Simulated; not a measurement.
# Geometry relaxation, with input and output: InGa3N4 (part 1 of 2)

System: InGa3N4 (8 atoms in the cell).
Method: DFT PBE, scalar-relativistic, plane waves, PAW, no spin polarisation.

The structure derives from a Materials Project entry.

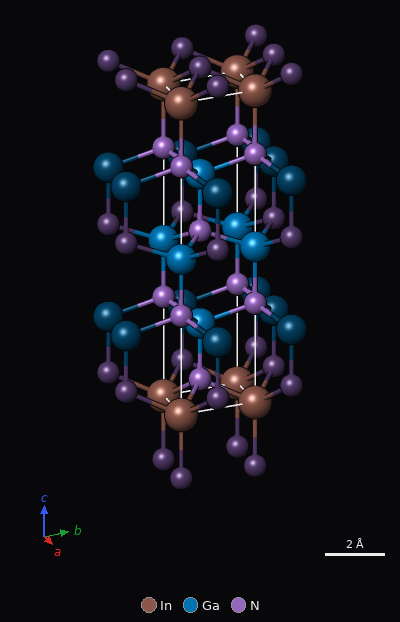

The starting structure (ball-and-stick view of the cell of the calculation, seen slightly off an axis; neighbours outside the cell are drawn fainter). An atom can appear more than once, as a periodic image.

Summary:

| quantity | value |
| --- | --- |
| outcome | converged |
| space group (tolerance 0.01 Å) | P3m1 (156) |
| electrons treated | 72 |
| free energy | −18484.9165 eV |
| Fermi energy | 9.797 eV |
| gap on the k-point mesh | 0.59 eV |
| pressure | 0.00 GPa |
| final volume | 102.36 Å³ |
| largest force (length of the vector) at the end | 0.002 eV/Å |
| final cell | a = 3.304 Å, b = 3.304 Å, c = 10.831 Å, α = 90.00°, β = 90.00°, γ = 120.00° |
| hardware | 4 threads of Arm Neoverse V2, 24 GiB of memory available, shared host |
| wall time | 39 s (CPU time 2.5 min) |
| peak memory | 0.59 GiB |

Input:
```yaml
crystal:
  lattice:
    - [3.3056061984, 0.0, 0.0]
    - [-1.6528030992, 2.8627389427, 0.0]
    - [0.0, 0.0, 10.825164]
  atoms:
    - { symbol: In, position: [0.0, 0.0, 0.998534] }
    - { symbol: Ga, position: [0.66666667, 0.33333333, 0.259491] }
    - { symbol: Ga, position: [0.66666667, 0.33333333, 0.738009] }
    - { symbol: Ga, position: [0.0, 0.0, 0.498224] }
    - { symbol: "N", position: [0.66666667, 0.33333333, 0.079963] }
    - { symbol: "N", position: [0.66666667, 0.33333333, 0.555965] }
    - { symbol: "N", position: [0.0, 0.0, 0.316436] }
    - { symbol: "N", position: [0.0, 0.0, 0.795179] }
basis:
  ecutwfc: 420
kpoints:
  mp_grid: { grid: [12, 12, 4] }
hamiltonian:
  xc: pbe
scf:
  occupations: { method: gaussian, width: 0.02 }
output:
  forces: true
  stress: true
  eigenvalues: true
relax:
  adjacent_minimum: "off"
  f_tol: 0.005
  max_steps: 80
  cell: { stress_tol: 0.05 }
```

Launched with:
```bash
dft run input.yaml --threads 4 --pin off --max-ram 10240MiB --backend cpu --events-out ev --progress --plain --runs-dir out
```

What the program printed:
```
Engine: dft, aarch64-unknown-linux-gnu
Pseudopotentials: kind: paw
Pseudopotential: In, paw, valence charge 13, recommended cutoff 420 eV (normal), In.paw
Pseudopotential: Ga, paw, valence charge 13, recommended cutoff 420 eV (normal), Ga.paw
Pseudopotential: N, paw, valence charge 5, recommended cutoff 420 eV (normal), N.paw
Functional definition: PBE
  parameter kappa = 0.804
  parameter beta = 0.06672455060314922
  exchange = pbe_x(kappa = kappa, mu = beta*pi^2/3)
  correlation = pbe_c(beta = beta)
Crystal: 8 atoms, lattice volume = 102.439 Å³
Basis set: ecut = 420 eV, 2041 PW (Γ), exchange–correlation on 48×48×150 points (8 copies of the dense FFT grid, shifted against one another)
Bands: 44, of which v1, the nominal top of the filled ones, is band 36 counted from 1 (35 counted from 0)
Symmetry: 6 space group operations
Space group: P3m1 (ITA 156), of the structure as read, at distance tolerance 4.7e-5 Å
k-points: 69 of 576 (time reversal used)
Non-local potential: In, projectors of the file, l = 0: 2, l = 1: 2, l = 2: 2, l = 3: 2
Non-local potential: Ga, projectors of the file, l = 0: 2, l = 1: 2, l = 2: 3, l = 3: 1
Non-local potential: N, projectors of the file, l = 0: 2, l = 1: 2, l = 2: 1
PAW form: soft (Blöchl's): semilocal exchange-correlation on the pseudo side does not see the compensation charge
PAW one-centre angular grid: In, 590 points (default); XC on 64 Gauss nodes
PAW one-centre angular grid: Ga, 590 points (default); XC on 64 Gauss nodes
PAW one-centre angular grid: N, 110 points (default); XC on 64 Gauss nodes
Initial density: superposition of atomic densities (neutral atoms: chi_scale 0, normalization atom), corrected by the library's trained network
Initial wavefunctions: pseudopotential atomic-orbital guess
Functional: x = pbe(κ = 0.804, μ = 0.2195149727645171), c = pbe(β = 0.06672455060314922)
SCF iter   1: F=—  HF=-18484.916715 eV  |F-HF|=—  |Δ(HF+E_count)|=         —  Δρ=2.21e-3  dr2=8.09e-3  ethr=1.77e-3  ⟨swp⟩=6.6  Hψ=11369  notcnv=0  defer=2
preconditioner: auto → Resta (q_TF=auto, 2.573 Å⁻¹)  ε∞=4.9  [insulator: Δε(μ)=0.585 eV  Ē_g=15.839 eV  σ=0.020 eV  W_gap=1.00  n_scr=38 (ndim 8)  ℏωp=31.1 eV  f_vac=0.011  D(μ)=0.00/eV (n_scr^D=0)  ε∞_Penn≈4.9]
SCF iter   2: F=—  HF=-18484.915919 eV  |F-HF|=—  |Δ(HF+E_count)|=   7.96e-4  Δρ=8.87e-4  dr2=8.06e-4  ethr=1.12e-5  ⟨swp⟩=2.0  Hψ=5202  notcnv=0  defer=243
SCF iter   3: F=—  HF=-18484.915993 eV  |F-HF|=—  |Δ(HF+E_count)|=   7.39e-5  Δρ=4.31e-4  dr2=2.72e-4  ethr=1.12e-6  ⟨swp⟩=2.2  Hψ=3865  notcnv=0  defer=243
SCF iter   4: F=—  HF=-18484.916058 eV  |F-HF|=—  |Δ(HF+E_count)|=   6.49e-5  Δρ=1.37e-4  dr2=2.46e-5  ethr=3.78e-7  ⟨swp⟩=2.0  Hψ=4999  notcnv=0  defer=243
SCF iter   5: F=—  HF=-18484.916071 eV  |F-HF|=—  |Δ(HF+E_count)|=   1.24e-5  Δρ=6.52e-5  dr2=4.37e-6  ethr=3.42e-8  ⟨swp⟩=2.0  Hψ=5181  notcnv=0  defer=243
SCF iter   6: F=—  HF=-18484.916072 eV  |F-HF|=—  |Δ(HF+E_count)|=   1.59e-6  Δρ=2.43e-5  dr2=6.37e-7  ethr=6.07e-9  ⟨swp⟩=2.0  Hψ=5167  notcnv=0  defer=243
SCF iter   7: F=-18484.916072 eV  HF=-18484.916072 eV  |F-HF|=5.05e-8  |Δ(HF+E_count)|=   1.74e-7  Δρ=8.47e-6  dr2=6.93e-8  ethr=1.39e-10  ⟨swp⟩=9.3  Hψ=13270  notcnv=0
SCF 1 converged in 7 iterations: F = -18484.916072 eV  dr2 = 6.93e-8
  greatest PAW one-centre occupation: 0.995 electrons in one spin orbital (limit 2), on the Ga atom at site 1 (counted from 0), in its partial waves of l = 2
relax step   1: F+E_penalty+E_count = -18484.91607234 eV  Δ(F+E_penalty+E_count) = +0.000e0 eV  max|allowed force component| = 6.146e-2 eV/Å  Δτ_max = 0.0000 Å  P = -0.119 GPa  Ω = 102.439 Å³  (7 SCF iters, dr2 threshold 1.00e-7 eV, accepted)
Crystal: 8 atoms, lattice volume = 102.357 Å³
Initial density: handed on by an earlier stage of this run
Initial wavefunctions: those handed on with the density
iter 1 solved again at ethr=2.34e-7 eV; its pass at ethr=3.10e-3 eV (dr2=1.68e-4 eV) is discarded
SCF iter   1: F=—  HF=-18484.916775 eV  |F-HF|=—  |Δ(HF+E_count)|=         —  Δρ=5.87e-4  dr2=1.82e-4  ethr=2.34e-7  ⟨swp⟩=2.4  Hψ=13412  notcnv=0
preconditioner: auto → Resta (q_TF=auto, 2.573 Å⁻¹)  ε∞=4.9  [insulator: Δε(μ)=0.597 eV  Ē_g=15.848 eV  σ=0.020 eV  W_gap=1.00  n_scr=38 (ndim 8)  ℏωp=31.1 eV  f_vac=0.011  D(μ)=0.00/eV (n_scr^D=0)  ε∞_Penn≈4.9]
SCF iter   2: F=—  HF=-18484.916753 eV  |F-HF|=—  |Δ(HF+E_count)|=   2.12e-5  Δρ=2.74e-4  dr2=3.85e-5  ethr=2.34e-7  ⟨swp⟩=2.3  Hψ=4221  notcnv=0
SCF iter   3: F=—  HF=-18484.916747 eV  |F-HF|=—  |Δ(HF+E_count)|=   6.00e-6  Δρ=9.04e-5  dr2=7.10e-6  ethr=5.35e-8  ⟨swp⟩=2.9  Hψ=5546  notcnv=0
SCF iter   4: F=—  HF=-18484.916747 eV  |F-HF|=—  |Δ(HF+E_count)|=   8.75e-7  Δρ=2.39e-5  dr2=1.07e-6  ethr=9.86e-9  ⟨swp⟩=2.5  Hψ=4866  notcnv=0
SCF iter   5: F=-18484.916746 eV  HF=-18484.916746 eV  |F-HF|=1.48e-7  |Δ(HF+E_count)|=   7.83e-8  Δρ=1.26e-5  dr2=1.52e-7  ethr=3.28e-10  ⟨swp⟩=5.5  Hψ=12772  notcnv=0
SCF 2 converged in 5 iterations: F = -18484.916746 eV  dr2 = 1.52e-7
  greatest PAW one-centre occupation: 0.995 electrons in one spin orbital (limit 2), on the Ga atom at site 2 (counted from 0), in its partial waves of l = 2
relax step   2: F+E_penalty+E_count = -18484.91674635 eV  Δ(F+E_penalty+E_count) = -6.740e-4 eV  max|allowed force component| = 1.471e-2 eV/Å  Δτ_max = 0.0041 Å  P = +0.014 GPa  Ω = 102.357 Å³  energy of the carried Pulay correction = +2.334e-4 eV  (5 SCF iters, dr2 threshold 2.36e-7 eV, accepted)
Crystal: 8 atoms, lattice volume = 102.361 Å³
iter 1 solved again at ethr=5.10e-9 eV; its pass at ethr=3.10e-3 eV (dr2=3.67e-6 eV) is discarded
SCF iter   1: F=—  HF=-18484.916732 eV  |F-HF|=—  |Δ(HF+E_count)|=         —  Δρ=9.11e-5  dr2=3.77e-6  ethr=5.10e-9  ⟨swp⟩=2.1  Hψ=12971  notcnv=0
preconditioner: auto → Resta (q_TF=auto, 2.573 Å⁻¹)  ε∞=4.9  [insulator: Δε(μ)=0.594 eV  Ē_g=15.847 eV  σ=0.020 eV  W_gap=1.00  n_scr=38 (ndim 8)  ℏωp=31.1 eV  f_vac=0.011  D(μ)=0.00/eV (n_scr^D=0)  ε∞_Penn≈4.9]
SCF iter   2: F=—  HF=-18484.916748 eV  |F-HF|=—  |Δ(HF+E_count)|=   1.57e-5  Δρ=4.32e-5  dr2=9.42e-7  ethr=5.10e-9  ⟨swp⟩=2.9  Hψ=5418  notcnv=0
SCF iter   3: F=—  HF=-18484.916748 eV  |F-HF|=—  |Δ(HF+E_count)|=   1.34e-7  Δρ=1.46e-5  dr2=1.79e-7  ethr=1.31e-9  ⟨swp⟩=2.2  Hψ=4915  notcnv=0
SCF iter   4: F=—  HF=-18484.916748 eV  |F-HF|=—  |Δ(HF+E_count)|=   2.23e-8  Δρ=4.08e-6  dr2=2.53e-8  ethr=2.48e-10  ⟨swp⟩=2.0  Hψ=5244  notcnv=0
SCF iter   5: F=-18484.916748 eV  HF=-18484.916748 eV  |F-HF|=4.79e-9  |Δ(HF+E_count)|=   1.53e-9  Δρ=2.28e-6  dr2=5.87e-9  ethr=1.88e-11  ⟨swp⟩=4.0  Hψ=10720  notcnv=0
SCF 3 converged in 5 iterations: F = -18484.916748 eV  dr2 = 5.87e-9
relax step   3: F+E_penalty+E_count = -18484.91674800 eV  Δ(F+E_penalty+E_count) = -1.652e-6 eV  max|allowed force component| = 6.007e-3 eV/Å  Δτ_max = 0.0006 Å  P = +0.005 GPa  Ω = 102.361 Å³  energy of the carried Pulay correction = +2.229e-4 eV  (5 SCF iters, dr2 threshold 1.35e-8 eV, accepted)
Crystal: 8 atoms, lattice volume = 102.364 Å³
iter 1 solved again at ethr=5.00e-10 eV; its pass at ethr=3.10e-3 eV (dr2=3.60e-7 eV) is discarded
SCF iter   1: F=—  HF=-18484.916724 eV  |F-HF|=—  |Δ(HF+E_count)|=         —  Δρ=1.95e-5  dr2=3.76e-7  ethr=5.00e-10  ⟨swp⟩=2.9  Hψ=12804  notcnv=0
preconditioner: auto → Resta (q_TF=auto, 2.573 Å⁻¹)  ε∞=4.9  [insulator: Δε(μ)=0.593 eV  Ē_g=15.847 eV  σ=0.020 eV  W_gap=1.00  n_scr=38 (ndim 8)  ℏωp=31.1 eV  f_vac=0.011  D(μ)=0.00/eV (n_scr^D=0)  ε∞_Penn≈4.9]
SCF iter   2: F=—  HF=-18484.916740 eV  |F-HF|=—  |Δ(HF+E_count)|=   1.64e-5  Δρ=9.41e-6  dr2=7.21e-8  ethr=5.00e-10  ⟨swp⟩=2.0  Hψ=5464  notcnv=0
SCF iter   3: F=—  HF=-18484.916740 eV  |F-HF|=—  |Δ(HF+E_count)|=   1.14e-8  Δρ=2.78e-6  dr2=9.03e-9  ethr=1.00e-10  ⟨swp⟩=2.0  Hψ=4656  notcnv=0
SCF iter   4: F=-18484.916740 eV  HF=-18484.916740 eV  |F-HF|=4.37e-10  |Δ(HF+E_count)|=  6.66e-10  Δρ=1.02e-6  dr2=1.43e-9  ethr=3.13e-12  ⟨swp⟩=4.7  Hψ=10745  notcnv=0
SCF 4 converged in 4 iterations: F = -18484.916740 eV  dr2 = 1.43e-9
relax step   4: F+E_penalty+E_count = -18484.91674035 eV  Δ(F+E_penalty+E_count) = +7.648e-6 eV  max|allowed force component| = 2.129e-3 eV/Å  Δτ_max = 0.0002 Å  P = -0.000 GPa  Ω = 102.364 Å³  energy of the carried Pulay correction = +2.133e-4 eV  (4 SCF iters, dr2 threshold 2.26e-9 eV, accepted)
Initial wavefunctions: pseudopotential atomic-orbital guess (no wavefunctions were taken with the density)
iter 1 solved again at ethr=2.73e-8 eV; its pass at ethr=3.10e-3 eV (dr2=1.97e-5 eV) is discarded
SCF iter   1: F=—  HF=-18484.916483 eV  |F-HF|=—  |Δ(HF+E_count)|=         —  Δρ=7.26e-6  dr2=9.45e-9  ethr=2.73e-8  ⟨swp⟩=3.2  Hψ=20401  notcnv=0
SCF iter   2: F=—  HF=-18484.916501 eV  |F-HF|=—  |Δ(HF+E_count)|=   1.78e-5  Δρ=3.85e-6  dr2=3.13e-9  ethr=1.31e-11  ⟨swp⟩=3.0  Hψ=6154  notcnv=0
SCF iter   3: F=—  HF=-18484.916501 eV  |F-HF|=—  |Δ(HF+E_count)|=   6.70e-9  Δρ=1.66e-6  dr2=6.07e-10  ethr=4.35e-12  ⟨swp⟩=2.1  Hψ=3866  notcnv=0
SCF iter   4: F=—  HF=-18484.916501 eV  |F-HF|=—  |Δ(HF+E_count)|=   1.54e-9  Δρ=2.73e-7  dr2=8.68e-11  ethr=1.00e-12  ⟨swp⟩=2.0  Hψ=5502  notcnv=0
SCF iter   5: F=-18484.916501 eV  HF=-18484.916501 eV  |F-HF|=7.28e-12  |Δ(HF+E_count)|=  7.28e-12  Δρ=1.17e-7  dr2=1.28e-11  ethr=1.00e-12  ⟨swp⟩=4.0  Hψ=10348  notcnv=0
SCF 5 converged in 5 iterations: F = -18484.916501 eV  dr2 = 1.28e-11
relax step   5: F+E_penalty+E_count = -18484.91650123 eV  Δ(F+E_penalty+E_count) = +2.391e-4 eV  max|allowed force component| = 2.142e-3 eV/Å  Δτ_max = 0.0000 Å  P = -0.003 GPa  Ω = 102.364 Å³  stress off target by 1.40e-2 GPa  SCF on the basis re-selected at this cell (its energy is not comparable with the rows above)  (5 SCF iters)
```

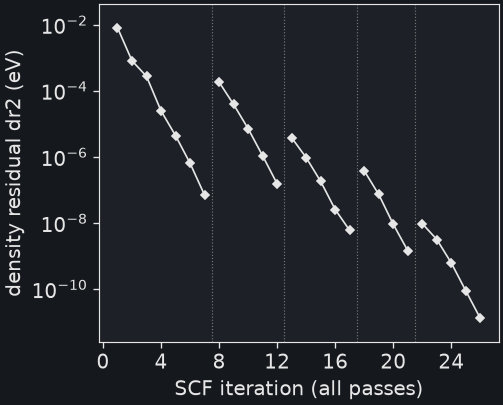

Convergence of the self-consistent field: density residual dr2 against the SCF iteration. The dotted lines part the SCF passes of the relaxation: geometry steps, rejected trials and re-solves on a re-selected basis. The 5 passes take 4 to 7 iterations each, 26 in all.

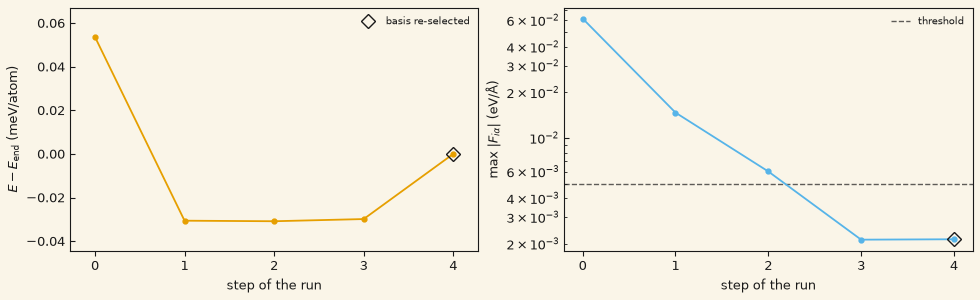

Progress of the relaxation, step by step (the first geometry is step 0 here and step 1 in the log). The energy falls by 0.1 meV per atom in 3 geometry steps. The largest force component goes from 0.061 to 0.0021 eV/Å. Pressure: −0.12 GPa at the start and 0.00 GPa at the end. The largest move relative to the cell is that of N5, 0.004 Å. By element the largest moves are N 0.004 Å, Ga 0.003 Å, In 0.002 Å. Cell: a = b 3.306 → 3.304 Å (−0.1 %), c 10.825 → 10.831 Å (+0.1 %). Volume −0.1 %. Distances before and after: In1–N8 2.201 → 2.197 Å. The space group stays P3m1 (No. 156). A last SCF at the same geometry on a re-selected plane-wave basis shifts the energy by +0.0 meV per atom. (Atoms are counted from 1 in the order of the input.)
